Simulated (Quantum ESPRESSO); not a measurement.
# Run report: Ag, band-structure run (part 2 of 2)

Ag (Im-3m, 1 atom in the cell); Kohn-Sham DFT of a periodic cell, PBEsol, GBRV 1.5 PBEsol, no spin polarisation (Quantum ESPRESSO 7.5); cutoff 761.92 eV, 11×11×11 k-mesh, fermi-dirac of 0.05 eV. The structure derives from a Materials Project entry.

Geometry of the input (Å; fractional positions):
```
-1.6557  1.6557  1.6557
1.6557  -1.6557  1.6557
1.6557  1.6557  -1.6557
Ag 0.0000  0.0000  0.0000
```

**Output, continued**
```
   -75.9009 -39.4693 -39.3869 -39.3373   9.8130  10.4642  12.3208  12.4899
    13.2461  15.3652  20.1548  29.0921  29.8939  34.9223  36.0156  40.3260

          k = 0.1575 0.0787 0.0787 (   883 PWs)   bands (ev):

   -75.9117 -39.3695 -39.3469 -39.3415   9.1503  11.0449  11.1078  11.6243
    12.2237  12.4167  31.5314  32.0771  34.2782  34.6033  36.6803  37.7597

          k = 0.2362 0.1575 0.0787 (   875 PWs)   bands (ev):

   -75.9082 -39.4009 -39.3592 -39.3422   9.8650  10.8788  11.1979  12.1474
    12.2248  12.4928  28.3795  30.4090  32.6070  34.6663  37.3521  37.7230

          k = 0.3149 0.2362 0.0787 (   872 PWs)   bands (ev):

   -75.9043 -39.4342 -39.3743 -39.3420  10.0951  10.6835  11.8594  12.1979
    12.5090  13.3171  24.7829  29.1329  30.9536  34.9853  37.4716  38.6737

          k = 0.3936 0.3149 0.0787 (   862 PWs)   bands (ev):

   -75.9014 -39.4593 -39.3861 -39.3418   9.9758  10.5432  12.2310  12.3570
    12.8256  14.9900  21.5264  28.2272  29.8198  35.2092  37.4268  39.6267

          k = 0.4724 0.3936 0.0787 (   856 PWs)   bands (ev):

   -75.9003 -39.4686 -39.3905 -39.3416   9.9077  10.4930  12.3162  12.3552
    13.0516  16.3815  19.6346  27.8896  29.4194  35.2916  37.4560  39.7570

          k = 0.3149 0.1575 0.1575 (   865 PWs)   bands (ev):

   -75.9048 -39.4266 -39.3703 -39.3476  10.2950  10.8924  11.1628  12.1240
    12.5040  13.3884  26.7200  27.1593  31.1922  35.0132  37.7945  39.8769

          k = 0.3936 0.2362 0.1575 (   861 PWs)   bands (ev):

   -75.9017 -39.4469 -39.3869 -39.3496  10.2813  10.7286  11.6308  12.2119
    12.6047  15.0097  23.4487  25.8913  30.1621  35.3746  38.3267  40.5879

          k = 0.4724 0.3149 0.1575 (   860 PWs)   bands (ev):

   -75.8999 -39.4575 -39.3987 -39.3502  10.1838  10.6370  11.8873  12.3073
    12.7478  17.0225  20.5203  25.2490  29.5963  35.6437  38.6650  40.5689

          k = 0.4724 0.2362 0.2362 (   865 PWs)   bands (ev):

   -75.8998 -39.4483 -39.4061 -39.3541  10.3427  10.8467  11.4763  12.3113
    12.6306  17.1221  22.3473  22.9144  29.7331  35.9407  37.9439  43.5816

          k = 0.5511 0.3149 0.2362 (   864 PWs)   bands (ev):

   -75.8990 -39.4439 -39.4186 -39.3553  10.3433  10.9103  11.4135  12.4056
    12.6079  19.2005  20.1806  22.3106  29.5877  36.3687  37.6123  43.1147

          k = 0.1575 0.1575 0.1575 (   866 PWs)   bands (ev):

   -75.9090 -39.3970 -39.3470 -39.3470   9.7683  10.9206  10.9206  12.2675
    12.3203  12.3203  30.1442  30.1442  30.9758  35.1458  39.2009  39.2009

          k = 0.2362 0.2362 0.1575 (   865 PWs)   bands (ev):

   -75.9056 -39.4252 -39.3621 -39.3473  10.3286  10.7205  11.0769  12.2882
    12.4072  13.2796  26.7423  28.8668  29.0942  35.9787  39.6450  40.2291

          k = 0.3149 0.3149 0.1575 (   865 PWs)   bands (ev):

   -75.9025 -39.4475 -39.3794 -39.3475  10.2412  10.5633  11.8410  12.3292
    12.4667  14.7725  23.2652  27.8869  27.9070  36.4786  39.2497  41.3327

          k = 0.3936 0.3936 0.1575 (   865 PWs)   bands (ev):

   -75.9007 -39.4595 -39.3910 -39.3477  10.1092  10.4783  12.3729  12.3755
    12.4967  16.6480  20.3725  27.1910  27.3937  36.6474  39.1423  40.8681

          k =-0.0000-0.0000 0.1575 (   895 PWs)   bands (ev):

   -75.9126 -39.3518 -39.3469 -39.3469   8.9232  11.1908  11.1908  11.3043
    12.1753  12.4702  32.4270  33.6776  33.6776  34.6922  37.0713  37.0713

          k = 0.3149 0.2362 0.2362 (   864 PWs)   bands (ev):

   -75.9029 -39.4420 -39.3725 -39.3553  10.4828  10.7260  11.1973  12.3351
    12.4658  14.7621  25.1181  25.7879  27.8166  37.1225  40.7171  41.4184

          k = 0.3936 0.3149 0.2362 (   866 PWs)   bands (ev):

   -75.9009 -39.4479 -39.3907 -39.3580  10.3829  10.6479  11.6265  12.3902
    12.5175  16.6823  22.1564  24.6668  27.0908  37.7841  40.6700  41.8504

          k = 0.4724 0.3936 0.2362 (   870 PWs)   bands (ev):

   -75.9001 -39.4477 -39.4003 -39.3586  10.3362  10.6101  11.8099  12.4249
    12.5334  18.4735  19.9458  24.3330  26.8403  37.9704  40.6347  41.8439

          k = 0.0000-0.0787 0.2362 (   881 PWs)   bands (ev):

   -75.9096 -39.3779 -39.3574 -39.3479   9.5830  11.0776  11.2611  11.6722
    11.9913  12.5668  30.2401  31.8928  32.7553  34.6442  36.4753  36.6863

          k = 0.4724 0.3149 0.3149 (   862 PWs)   bands (ev):

   -75.8999 -39.4357 -39.4104 -39.3637  10.3865  10.9376  11.3638  12.4548
    12.5220  18.9664  21.4360  21.8204  26.6940  38.8129  39.9667  44.5233

          k =-0.0000-0.1575 0.3149 (   872 PWs)   bands (ev):

   -75.9057 -39.4141 -39.3711 -39.3470  10.1145  10.8904  11.5869  12.0279
    12.2471  12.8231  26.6463  30.5581  31.2487  35.3762  36.1677  37.0135

          k = 0.0787-0.0787 0.3149 (   872 PWs)   bands (ev):

   -75.9062 -39.4025 -39.3687 -39.3543  10.1888  11.1359  11.2052  11.8419
    12.1328  12.8544  28.6862  28.8714  32.9238  33.0939  36.3847  38.5674

          k =-0.0000-0.2362 0.3936 (   858 PWs)   bands (ev):

   -75.9021 -39.4473 -39.3837 -39.3462  10.0821  10.7224  11.8756  12.2427
    12.8390  14.0267  23.1585  29.5384  29.7905  36.0652  36.1110  37.7492

          k = 0.0787-0.1575 0.3936 (   871 PWs)   bands (ev):

   -75.9025 -39.4323 -39.3837 -39.3554  10.3685  10.9312  11.4608  11.9810
    12.5635  13.8800  25.1723  27.5396  31.5198  33.9090  36.6304  39.4936

          k =-0.0000-0.3149 0.4724 (   857 PWs)   bands (ev):

   -75.9000 -39.4670 -39.3912 -39.3457   9.9568  10.6247  12.0404  12.2336
    13.2273  15.9437  20.2723  28.9124  28.9890  36.0351  36.6599  38.2720

          k = 0.0787-0.2362 0.4724 (   863 PWs)   bands (ev):

   -75.8997 -39.4554 -39.3959 -39.3550  10.2278  10.8146  11.6164  12.1424
    12.9346  15.7379  21.8812  26.6214  30.5215  34.9519  36.8492  39.5539

          k = 0.1575-0.1575 0.4724 (   870 PWs)   bands (ev):

   -75.8996 -39.4464 -39.4014 -39.3595  10.5024  10.8193  11.4096  12.0882
    12.7275  15.6984  23.7812  24.4248  31.9906  33.3632  36.5492  41.7255

          k =-0.7873-0.3149-0.3149 (   861 PWs)   bands (ev):

   -75.8987 -39.4641 -39.4005 -39.3548  10.1490  10.7784  11.6766  12.1594
    13.1222  17.3737  19.7823  26.2755  30.1790  35.5009  36.9498  39.4586

          k =-0.7086-0.2362-0.3149 (   865 PWs)   bands (ev):

   -75.8979 -39.4523 -39.4158 -39.3605  10.4663  10.8399  11.2932  12.2744
    12.8393  17.9547  21.0197  23.4915  31.7087  34.3333  35.9808  40.2908

          k =-0.6298-0.2362-0.2362 (   871 PWs)   bands (ev):

   -75.8972 -39.4375 -39.4375 -39.3620  10.6282  10.9570  10.9570  12.5872
    12.5872  20.4719  20.4719  20.8958  32.4389  34.7066  34.7066  39.7922

          k = 0.3149 0.3149 0.3149 (   868 PWs)   bands (ev):

   -75.9012 -39.4440 -39.3745 -39.3745  10.6387  10.6387  11.2781  12.4578
    12.4578  16.5726  23.7073  24.8312  24.8312  39.1605  42.1421  42.1421

          k = 0.3936 0.3936 0.3149 (   868 PWs)   bands (ev):

   -75.9002 -39.4349 -39.3962 -39.3757  10.6068  10.6806  11.3856  12.4798
    12.5081  18.7502  21.3522  23.6526  24.3398  40.2498  42.3723  43.2186

          k = 0.0000 0.0000 0.3149 (   871 PWs)   bands (ev):

   -75.9068 -39.3821 -39.3681 -39.3681  10.1638  11.3440  11.3440  11.6184
    11.6923  12.8533  30.6798  30.9958  30.9958  31.0070  38.1015  38.1015

          k = 0.4724 0.3936 0.3936 (   859 PWs)   bands (ev):

   -75.8999 -39.4129 -39.4129 -39.3847  10.6326  11.0219  11.0219  12.5117
    12.5117  20.9361  21.2449  21.2449  23.8192  42.0189  42.0189  44.7954

          k =-0.0000-0.0787 0.3936 (   872 PWs)   bands (ev):

   -75.9030 -39.4114 -39.3821 -39.3708  10.5700  11.2320  11.2922  11.7305
    12.1759  13.5099  27.2442  29.3062  29.8663  31.9475  38.6696  38.9743

          k =-0.0000-0.1575 0.4724 (   864 PWs)   bands (ev):

   -75.8996 -39.4422 -39.3950 -39.3692  10.4398  11.1628  11.2193  11.9827
    12.7747  15.0157  23.7330  27.8984  29.1611  33.3725  38.4501  39.1395

          k = 0.0787-0.0787 0.4724 (   864 PWs)   bands (ev):

   -75.8995 -39.4310 -39.3978 -39.3776  10.7155  10.8652  11.4733  11.8546
    12.5502  14.8258  25.7067  26.1963  30.8248  31.0481  38.5013  40.9276

          k =-0.0000-0.2362 0.5511 (   862 PWs)   bands (ev):

   -75.8975 -39.4606 -39.4026 -39.3681  10.2599  11.0824  11.2994  12.0281
    13.1772  17.1406  20.6748  27.0723  28.7915  34.9819  38.1144  38.2516

          k = 0.0787-0.1575 0.5511 (   867 PWs)   bands (ev):

   -75.8969 -39.4493 -39.4114 -39.3778  10.5073  10.8748  11.3352  12.1111
    12.9229  16.8380  22.6002  25.0318  30.2822  32.6118  37.3696  38.9812

          k =-0.7873-0.2362-0.2362 (   865 PWs)   bands (ev):

   -75.8959 -39.4564 -39.4165 -39.3776  10.3950  10.9550  11.2268  12.1872
    13.0991  18.8624  20.1572  24.6582  30.0666  34.0844  35.6941  38.6982

          k =-0.7086-0.1575-0.2362 (   867 PWs)   bands (ev):

   -75.8952 -39.4474 -39.4305 -39.3797  10.5858  10.6985  11.2020  12.5037
    12.8763  19.1811  21.8671  22.0603  32.1398  32.2614  34.8056  38.6107

          k =-0.0000-0.0000 0.4724 (   863 PWs)   bands (ev):

   -75.8995 -39.4131 -39.3965 -39.3965  10.7723  10.9072  11.7432  11.7432
    12.2196  14.5644  27.5121  27.5121  28.8778  29.5685  40.7225  41.3011

          k =-0.0000-0.0787 0.5511 (   863 PWs)   bands (ev):

   -75.8962 -39.4357 -39.4097 -39.3990  10.5466  10.6949  11.7993  12.0258
    12.7004  16.2336  24.5531  26.0610  28.7814  30.3193  37.6321  41.0215

          k =-0.0000-0.1575 0.6298 (   859 PWs)   bands (ev):

   -75.8943 -39.4523 -39.4175 -39.3972  10.3278  10.6353  11.7577  12.1668
    13.1123  18.4947  21.4477  25.2164  28.6260  32.1053  34.9863  40.6150

          k = 0.0787-0.0787 0.6298 (   865 PWs)   bands (ev):

   -75.8937 -39.4444 -39.4252 -39.4038  10.3536  10.4647  11.8839  12.4213
    12.9334  18.2102  23.4069  23.6791  29.7452  30.0255  34.6889  40.8692

          k =-0.7873-0.1575-0.1575 (   860 PWs)   bands (ev):

   -75.8928 -39.4480 -39.4323 -39.4037  10.2720  10.3857  11.8677  12.6095
    13.0451  20.5185  20.8881  23.1568  29.7712  31.5793  32.5160  40.6998

          k =-0.0000-0.0000 0.6298 (   868 PWs)   bands (ev):

   -75.8932 -39.4329 -39.4232 -39.4232  10.2755  10.3708  12.3879  12.3879
    12.7251  17.8466  24.5558  24.5558  28.1829  29.0006  34.5112  42.4460

          k =-0.0000-0.0787 0.7086 (   861 PWs)   bands (ev):

   -75.8913 -39.4447 -39.4311 -39.4239  10.0978  10.1702  12.4876  12.6353
    13.0537  19.9567  22.4363  23.6700  28.4698  29.6741  31.8279  42.3453

          k =-0.7873-0.0787-0.0787 (   862 PWs)   bands (ev):

   -75.8904 -39.4416 -39.4416 -39.4263  10.0306  10.0306  12.5655  12.9984
    12.9984  21.9721  22.0318  22.0318  29.4352  29.6264  29.6264  42.4765

          k =-0.0000-0.0000 0.7873 (   856 PWs)   bands (ev):

   -75.8896 -39.4406 -39.4392 -39.4392   9.9105   9.9288  12.9805  12.9805
    13.0358  21.5662  22.7472  22.7472  28.0341  28.7781  29.5299  42.8789

     the Fermi energy is    15.7666 ev

!    total energy              =    -295.54831761 Ry
     estimated scf accuracy    <          2.7E-11 Ry
     smearing contrib. (-TS)   =      -0.00025751 Ry
     internal energy E=F+TS    =    -295.54806011 Ry

     The total energy is F=E-TS. E is the sum of the following terms:
     one-electron contribution =    -131.26025676 Ry
     hartree contribution      =      74.33393075 Ry
     xc contribution           =     -28.67038381 Ry
     ewald contribution        =    -209.95135028 Ry

     convergence has been achieved in   8 iterations

     Forces acting on atoms (cartesian axes, Ry/au):

     atom    1 type  1   force =     0.00000000    0.00000000    0.00000000

     Total force =     0.000000     Total SCF correction =     0.000000

     Computing stress (Cartesian axis) and pressure

          total   stress  (Ry/bohr**3)                   (kbar)     P=      -76.22
  -0.00051815  -0.00000000  -0.00000000          -76.22       -0.00       -0.00
  -0.00000000  -0.00051815  -0.00000000           -0.00      -76.22       -0.00
  -0.00000000  -0.00000000  -0.00051815           -0.00       -0.00      -76.22

=------------------------------------------------------------------------------=
   JOB DONE.
=------------------------------------------------------------------------------=
```

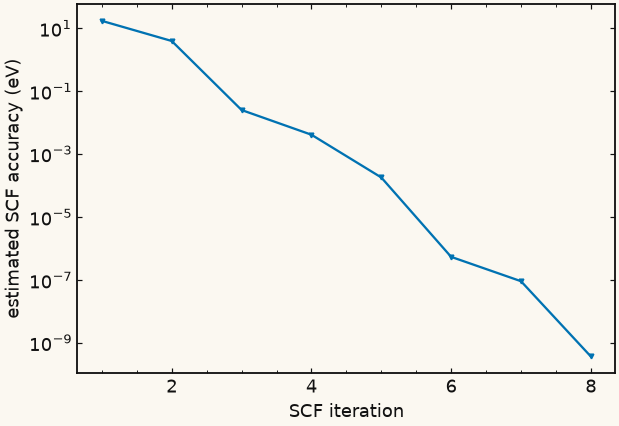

*Convergence of the self-consistent field: estimated SCF accuracy against the iteration.*

The field takes 8 iterations in all.

**Summary**

| quantity | value |
| --- | --- |
| outcome | converged |
| space group (tolerance 0.01 Å) | Im-3m (229) |
| electrons treated | 19 |
| free energy | −4021.1397 eV |
| Fermi energy | 15.767 eV |
| gap on the k-point mesh | none (metallic) |
| pressure | −7.62 GPa |
| largest force (length of the vector) | under 0.001 eV/Å |
| wall time | 7.5 s (CPU time 15 s) |
| peak memory | 0.18 GiB |

**Remarks**

The cell is under a tension of 7.6 GPa at this level, so it is not at its volume of zero pressure.

Hardware used: 2 MPI ranks of Arm Neoverse V2. The host was shared with other jobs.
